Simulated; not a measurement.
GaNi: several calculations on one system

**1. Relaxation**

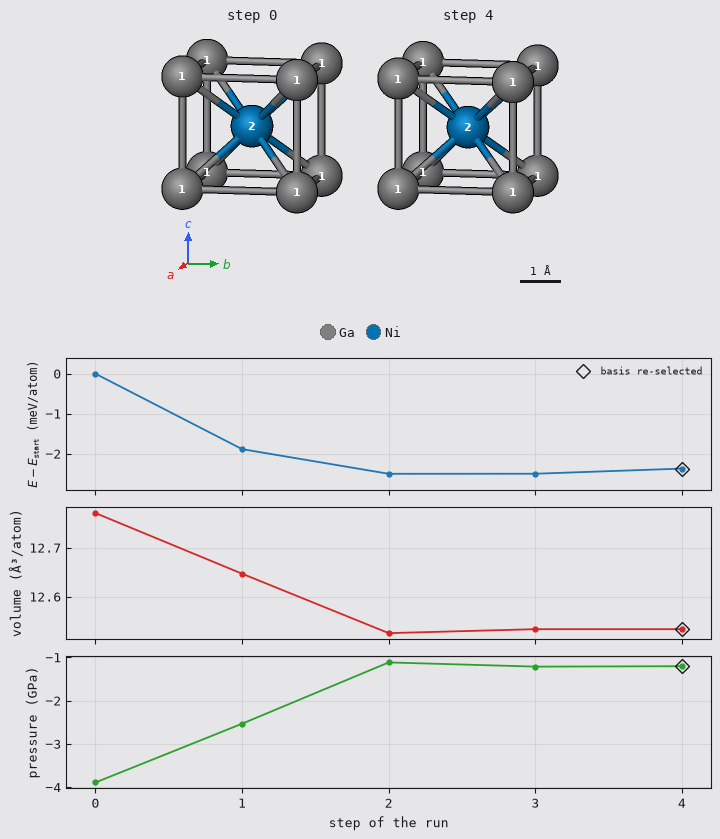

First and last geometry of a relaxation of crystalline GaNi (set up in P4/mmm), with the history of the run. The picture is a ball-and-stick view of the cell of the calculation, seen slightly off an axis.

Case: biaxial strain in the a-b plane of +2.0 %; c and atoms relaxed.

Method: DFT PBE, scalar-relativistic, plane waves, PAW. Set-up: plane-wave cutoff 420 eV; k-point mesh 14 × 14 × 14; occupations gaussian; smearing width 0.1 eV; no spin polarisation; cell relaxed at fixed a, b, gamma; force threshold 0.008 eV/Å; at most 40 steps.

Question: What do the curves and the structures tell?

Answer: It converged. Over 3 accepted moves (4 points after the start) the energy falls by 2.4 meV per atom. All forces vanish by symmetry, so only the cell relaxes. The pressure goes from −3.89 to −1.20 GPa. The SCF was repeated once at an unchanged geometry on a basis and grid sized afresh for the cell, which shifted the energy by 0.1 meV per atom at most. The atoms keep their places relative to the cell (all moves are under 0.005 Å). Cell: a = b unchanged at 2.976 Å, c 2.883 → 2.830 Å (−1.9 %). Volume −1.9 %. Some distances before and after: Ni2–Ni2 2.883 → 2.830 Å, Ga1–Ga1 2.883 → 2.830 Å, Ga1–Ni2 2.551 → 2.536 Å. The space group stays P4/mmm (No. 123). The run took about 26 core-seconds on a shared host.

```csv
step,"E − E(0), meV/atom","pressure, GPa","volume, Å³/atom",note
0,0.00,-3.89,12.771,
1,-1.88,-2.53,12.647,
2,-2.50,-1.11,12.526,
3,-2.50,-1.21,12.534,
4,-2.37,-1.20,12.534,"same geometry, new basis"
```

**2. Relaxation**

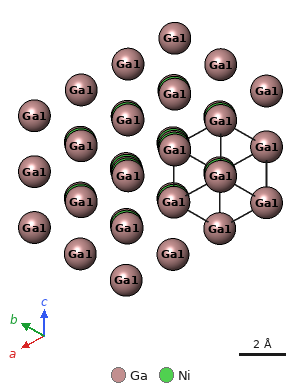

Starting structure of crystalline GaNi (set up in P4/mmm). A spheres-only model of the cell of the calculation, repeated 3 × 2 × 2 with one cell outlined, seen from a free direction.

Case: biaxial strain in the a-b plane of -2.0 %; c and atoms relaxed.

Method: DFT PBE, scalar-relativistic, plane waves, PAW.

Input file:
```yaml
crystal:
  lattice:
    - [2.8597361353, 0.0, 0.0]
    - [0.0, 2.8597361353, 0.0]
    - [0.0, 0.0, 2.9531152744]
  atoms:
    - { symbol: Ga, position: [0.0, 0.0, 0.0] }
    - { symbol: Ni, position: [0.5, 0.5, 0.5] }
basis:
  ecutwfc: 420
kpoints:
  mp_grid: { grid: [14, 14, 14] }
hamiltonian:
  xc: pbe
scf:
  occupations: { method: gaussian, width: 0.1 }
output:
  forces: true
  stress: true
  eigenvalues: true
relax:
  adjacent_minimum: "off"
  f_tol: 0.008
  max_steps: 40
  cell: { stress_tol: 0.05, fix: [a, b, gamma] }
```

Q: Predict the outcome.

A: The atoms keep their places relative to the cell (all moves are under 0.005 Å). Cell: a = b unchanged at 2.860 Å, c 2.953 → 3.023 Å (+2.4 %). Volume +2.4 %. Some distances before and after: Ni2–Ni2 2.953 → 3.023 Å, Ga1–Ga1 2.953 → 3.023 Å, Ga1–Ni2 2.504 → 2.525 Å. The space group stays P4/mmm (No. 123). Over 3 accepted moves (4 points after the start) the energy falls by 3.4 meV per atom. All forces vanish by symmetry, so only the cell relaxes. Pressure: 4.70 GPa at the start and 0.90 GPa at the end. The SCF was repeated once at an unchanged geometry on a basis and grid sized afresh for the cell, which shifted the energy by 0.1 meV per atom at most.

The end point in the same view:

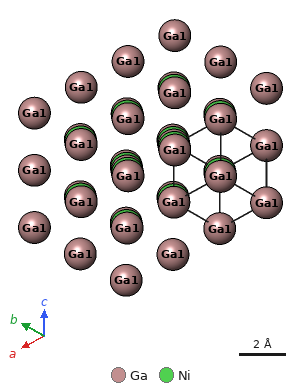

**3. A change**

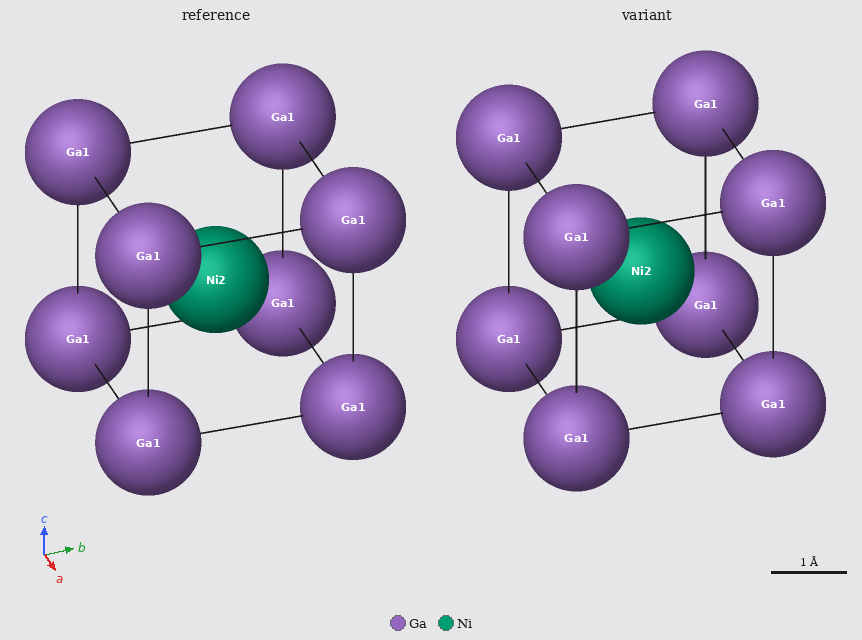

Left: a crystal of GaNi (set up in Pm-3m). Right: the same structure after one change, at the same scale. Style: spheres-only. Shown: the cell of the calculation, from a free direction.

Theory: DFT PBE, scalar-relativistic, plane waves, PAW. (plane-wave cutoff 420 eV; k-point mesh 14 × 14 × 14; occupations gaussian; smearing width 0.1 eV; no spin polarisation)

### What was changed?

Biaxial strain in the a–b plane, −4.0 %, is applied. The c axis and the atoms are relaxed.

### What does the change do?

The drawn cell changes as follows: a = b 2.918 → 2.801 Å (−4.0 %), c 2.918 → 3.144 Å (+7.7 %); the volume changes by −0.7 %. No atom moves by more than 0.005 Å relative to the cell. Near-neighbour distances before and after: Ga–Ga 2.918 → 2.801 to 3.144 Å, Ni–Ni 2.918 → 2.801 to 3.144 Å. The space group (tolerance 0.01 Å) goes from Pm-3m (No. 221) to P4/mmm (No. 123). Energy change: +8.5 meV per atom. Pressure: 0.0 GPa before, 1.4 GPa after. The principal stresses (compression positive) are 0.0 GPa along c and 2.1 GPa across it.
